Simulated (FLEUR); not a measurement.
System: wurtzite MgO, space group P6_3mc (No. 186), 4 atoms in the cell.

```cif
data_structure
_symmetry_space_group_name_H-M 'P6_3mc'
_symmetry_Int_Tables_number 186
_cell_length_a 3.3078
_cell_length_b 3.3078
_cell_length_c 4.9829
_cell_angle_alpha 90.000
_cell_angle_beta 90.000
_cell_angle_gamma 120.000
_cell_volume 47.22
loop_
_atom_site_label
_atom_site_type_symbol
_atom_site_symmetry_multiplicity
_atom_site_Wyckoff_symbol
_atom_site_fract_x
_atom_site_fract_y
_atom_site_fract_z
_atom_site_occupancy
Mg1 Mg 2 b 0.66667 0.33333 0.50216 1
O1 O 2 b 0.66667 0.33333 0.90244 1
```

Computed with FLEUR MaX-R8.1 (patched build s14): LDA, all-electron, no spin polarisation, no spin-orbit coupling, 9×9×6 k mesh in the self-consistent step, Fermi-Dirac smearing of 0.05 eV.

What will the density of states look like?

There is a gap; over the k points computed it is 3.35 eV. Within the window shown, the tallest peak of the filled states lies 0.7 eV under the valence-band top, at about 7 states per eV and cell.

The density of states comes from the program's own step for it, whose mesh and broadening can differ from those of the self-consistent step. An odd mesh through Γ misses points on the zone boundary, where band edges often lie. LDA, GGA and most meta-GGA functionals understate gaps. The usual form of MgO is rocksalt.

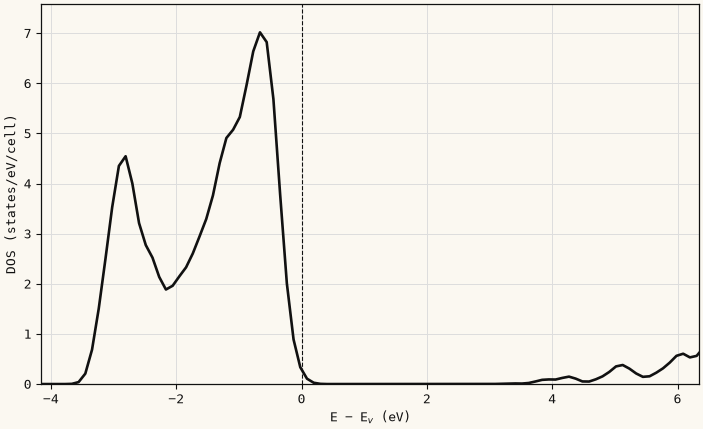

Density of states. Energies are counted from the top of the valence band.

Timing: the FLEUR run behind this (4 atoms in its input) needed 53 s of wall time on one thread of Intel Xeon at 2.8 GHz (Skylake/Cascade Lake). Command: `inpgen -f crystal.txt -profile fast; fleur; fleur (dos)`. The host was shared, so the time is rough.
